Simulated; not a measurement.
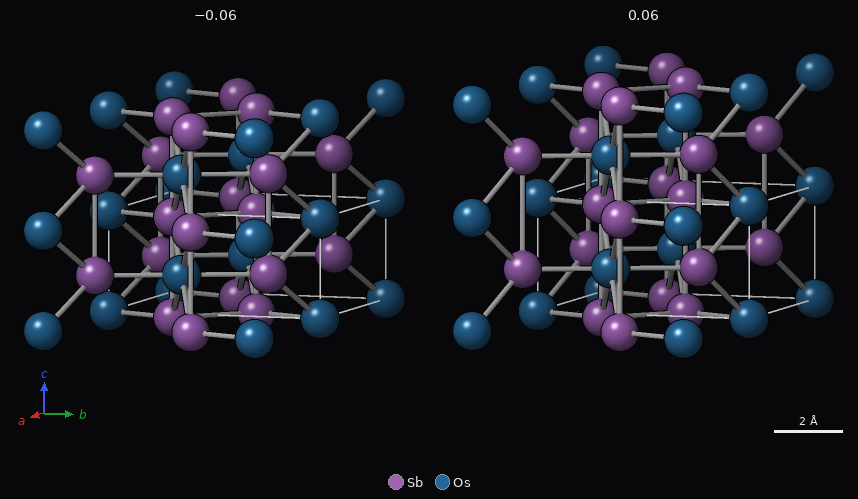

A crystal of Sb₂Os (set up in Pnnm), under strain along c alone (the other axes held, atoms relaxed), with energies (extrapolated to zero smearing) counted from the relaxed crystal, which is the row at zero. The picture shows the first and the last member. A ball-and-stick model of the cell of the calculation, repeated 2 × 1 × 2 with one cell outlined, seen slightly off an axis.

Computed with an electronic-structure code: DFT LDA, scalar-relativistic, plane waves, PAW. (plane-wave cutoff 420 eV; k-point mesh 6 × 6 × 12; occupations gaussian; smearing width 0.02 eV; no spin polarisation; atoms relaxed in a fixed cell; force threshold 0.008 eV/Å)

```csv
strain,energy (meV/atom),a (Å),b (Å),c (Å),band gap (eV)
−0.06,65.83,5.918,6.649,2.996,0.40
−0.04,27.40,5.918,6.649,3.060,0.37
−0.02,?,?,?,?,?
0.0,0.00,5.918,6.649,3.188,0.31
0.02,5.69,5.918,6.649,3.251,0.28
0.04,21.43,5.918,6.649,3.315,0.25
0.06,45.48,5.918,6.649,3.379,0.15
```

### Fill in the missing row.

A parabola through three neighbouring rows (−0.06, −0.04, 0.0) gives, with Lagrange weights, (−0.3333)(65.83) + (1.0000)(27.40) + (0.3333)(0.00) = 5.46 meV/atom. The calculation gives 6.43 meV/atom (a = 5.918 Å, b = 6.649 Å, c = 3.124 Å). The estimate is 0.97 meV/atom too low. For the gap a parabola through the rows −0.06, −0.04, 0.0 gives 0.34 eV, and the calculation 0.34 eV (semilocal gaps, lower than measured ones as a rule). From the first member to the last: Sb–Sb 2.996 → 3.379 Å, Os–Sb 2.613 → 2.680 Å, Sb–Sb 2.830 → 2.893 Å.

The whole series:

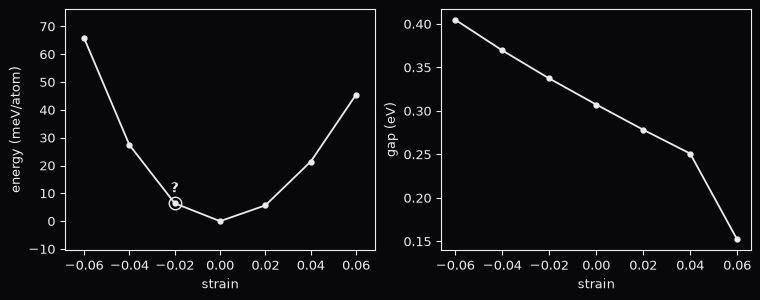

Whether another phase lies lower wasn't checked.

Wall-clock times with 6 atoms in the input, where recorded: LDA single point, 46 s; LDA relaxation (6 runs), 2.5 to 3 min each. They ran on one thread of Arm Neoverse V1. Launch command: `dft run input.yaml --threads 1 --pin off --max-ram 2560MiB --backend cpu --events-out ev --progress --plain --runs-dir out`. This isn't a like-for-like benchmark. The hosts were shared with other jobs. The program was a development build.
